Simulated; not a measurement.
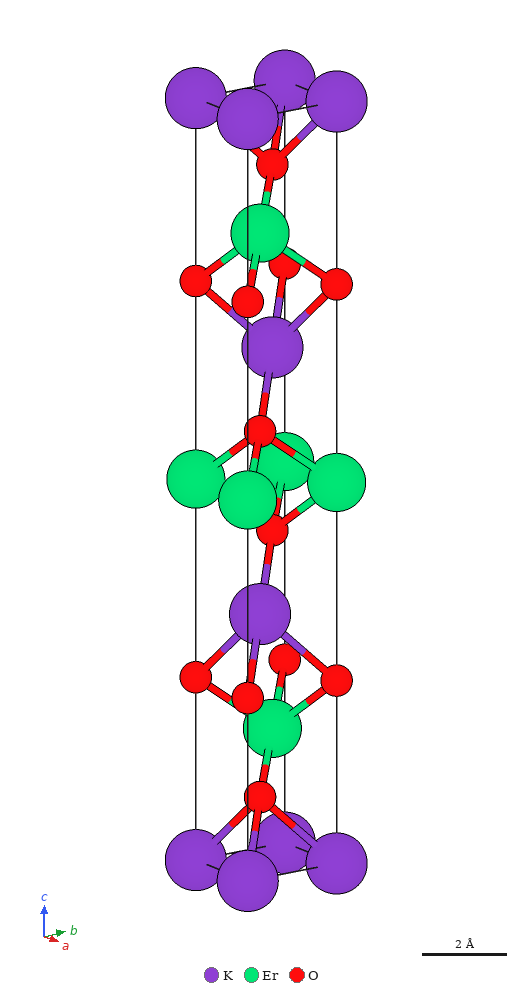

The figure gives a ball-and-stick picture of the atoms, viewed slightly off an axis. The conventional unit cell is outlined; an atom on or near a face, edge or corner is repeated at each equivalent position.

Cell constants: a = 3.43 Å, b = 3.43 Å, c = 18.58 Å, α = 90.00°, β = 90.00°, γ = 120.00°.

Bonding distances used: Er–O up to 3.03 Å, K–O up to 3.32 Å (cut-off distances).

**What is the chemical formula?**

KErO2. The cell holds 3 K, 3 Er, 6 O, counting shared atoms by their share.

**Structure type?**

Α-NaFeO₂ type.

**How do the bonded atoms link up through the crystal?**

With all bonds counted the structure is a three-dimensional framework. Leaving out the bonds to K, what remains is ErO2 layers parallel to (001).

The structure comes from a structure as deposited in the Crystallography Open Database. Earlier steps of the study may have refined or changed the cell and positions. It went into a calculation with the program.

Run time: the run behind this (4 atoms in its input) needed 6.1 min of wall time on one thread (processor not recorded). The program was a development build.
